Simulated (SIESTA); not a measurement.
**MgO₂: 7 runs along one coordinate**

System: MgO₂ (3 atoms in the cell).
Method: Kohn-Sham DFT of a periodic cell, PBEsol, PseudoDojo 0.4 standard, converted to PSML, no spin polarisation (SIESTA 5.4.2).

The 7 runs differ only in the geometry, by an even scaling of the cell at fixed fractional positions. The structure derives from a Materials Project entry.

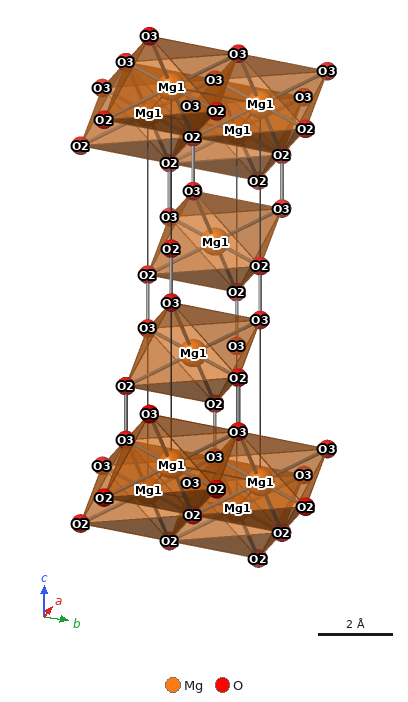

Figure 1. The structure of run 4 (polyhedral view of the cell 3 times as large as that of the calculation, set on its symmetry axes, seen at an oblique angle; polyhedra are completed across the faces of the cell; atoms are numbered from 1 in the order of the input). An atom can appear more than once, as a periodic image.

### Input of run 4
```
SystemName                      MgO2
SystemLabel                     MgO2
NumberOfSpecies                 2
NumberOfAtoms                   3
%block ChemicalSpeciesLabel
  1  12 Mg
  2   8 O
%endblock ChemicalSpeciesLabel

LatticeConstant                 1.0 Ang
%block LatticeVectors
     1.6047610160     0.9265092046     3.4939788749
    -1.6047610160     0.9265092046     3.4939788749
     0.0000000000    -1.8530184092     3.4939788749
%endblock LatticeVectors
AtomicCoordinatesFormat         Fractional
%block AtomicCoordinatesAndAtomicSpecies
     0.0000000000     0.0000000000     0.0000000000  1  Mg
     0.5712140000     0.5712140000     0.5712140000  2  O
     0.4287860000     0.4287860000     0.4287860000  2  O
%endblock AtomicCoordinatesAndAtomicSpecies

%block kgrid.MonkhorstPack
   10   0   0  0.0
    0  10   0  0.0
    0   0  10  0.0
%endblock kgrid.MonkhorstPack
XC.Functional                   GGA
XC.Authors                      PBEsol
PAO.BasisSize                   DZP
PAO.EnergyShift                 0.003 Ry
Mesh.Cutoff                     800 Ry
OccupationFunction              FD
ElectronicTemperature           0.05 eV
MaxSCFIterations                120
SCF.MustConverge                false
SCF.Mixer.Method                Pulay
SCF.Mixer.Weight                0.25
SCF.Mixer.History               8
SCF.DM.Tolerance                5.0e-05
SCF.H.Tolerance                 1.0e-03 eV
WriteForces                     true
Charge.Mulliken                 end
Charge.Hirshfeld                end
Charge.Voronoi                  end
SaveRho                         true
SaveElectrostaticPotential      true
%block PAO.Basis
  Mg 4
  n=2 0 2
    2.604 0.000
  n=3 0 2
    8.229 0.000
  n=2 1 2
    2.943 0.000
  n=3 1 1
    8.229
%endblock PAO.Basis
```

Command:
```bash
siesta MgO2.fdf > MgO2.out 2>&1
```

Lattice vectors (Å) and fractional positions of run 4:
```
   1.604761    0.926509    3.493979
  -1.604761    0.926509    3.493979
   0.000000   -1.853018    3.493979
Mg  0.000000  0.000000  0.000000
O   0.571214  0.571214  0.571214
O   0.428786  0.428786  0.428786
```

Run 5 has the same physical settings and fractional positions; its lattice vectors (Å) are:
```
   1.615389    0.932645    3.517118
  -1.615389    0.932645    3.517118
   0.000000   -1.865290    3.517118
```

### Results, with one run withheld

```tsv
run	volume per atom (Å³)	free energy per atom, from the lowest run given (meV)	pressure (GPa)	gap on the mesh (eV)
1	9.766	9.85	7.04	2.50
2	9.974	2.90	3.74	2.36
3	10.182	0.00	0.77	2.23
4	10.390	0.82	−1.96	2.11
5	10.598	?	?	?
6	10.805	12.35	−6.64	1.88
7	11.013	22.27	−8.61	1.77
```

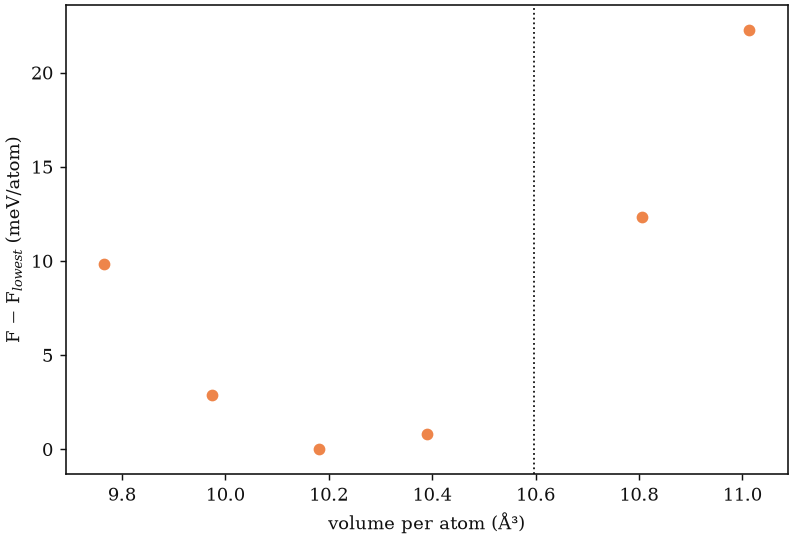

Figure 2. Free energy per atom of the runs given; the dotted line marks run 5.

What should run 5 give?

A cubic polynomial in V^(−2/3) (the Birch–Murnaghan form), fitted to the 6 runs given, misses them by at most 0.04 meV per atom. With x = V^(−2/3) − 0.21070 Å⁻², it reads F = 0.33238 − 629.22 x + 2.194e+05 x² + 45650 x³ (meV per atom). At run 5 it gives 5.09 meV per atom, and the run itself gives 4.97. The slope of the fit gives a pressure −dF/dV of −4.46 GPa there, and the run prints −4.42 GPa. The fit has its minimum at 10.235 Å³ per atom, where V d²F/dV² gives 138 GPa. Cell shape and fractional positions are held, so this is the stiffness under even scaling; the relaxed bulk modulus wasn't computed. The gap on the mesh goes, without turning, from 2.50 eV in run 1 to 1.77 eV in run 7; run 5 has 1.99 eV. These are gaps of this functional on this mesh, which can miss the band edges; they aren't the measured gap.

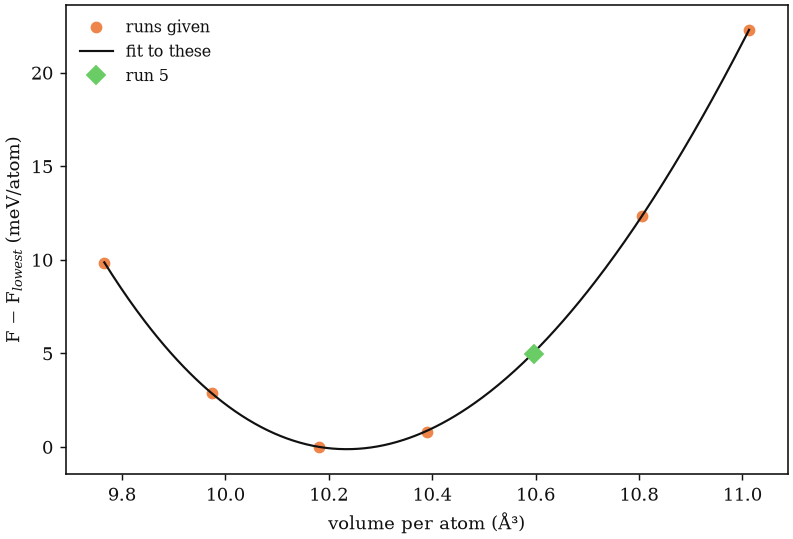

Figure 3. The fit and the withheld run.

### Some lines of the output (run 5)
```
[...]
outcell: Cell volume (Ang**3)        :     31.7930
stepf: Fermi-Dirac step function
siesta: Etot    =     -2509.698865
siesta: FreeEng =     -2509.698865
        iscf     Eharris(eV)        E_KS(eV)     FreeEng(eV)     dDmax    Ef(eV) dHmax(eV)
siesta: E_KS(eV) =            -2510.6361
siesta: E_KS - E_eggbox =     -2510.6361
siesta: Etot    =     -2510.636070
siesta: FreeEng =     -2510.636070
siesta:         Fermi =      -5.481354
siesta: Cell volume =         31.793021 Ang**3
    Orbital volume contribution        =           1.602292 eV
```

Notes: Points of doubt noted for this run: mulliken charges of long orbitals. With a small basis of atomic orbitals these values can differ much from converged plane-wave results.

Run times: 7 timed runs behind this (PBEsol single point; inputs of 3 atoms) took 49 to 56 s of wall time each (median 54 s), on one thread of Arm Neoverse V1. Launch command of the longest: `siesta < MgO2.fdf > MgO2.out 2>&1`. The hosts were shared with other jobs, which can slow a run.
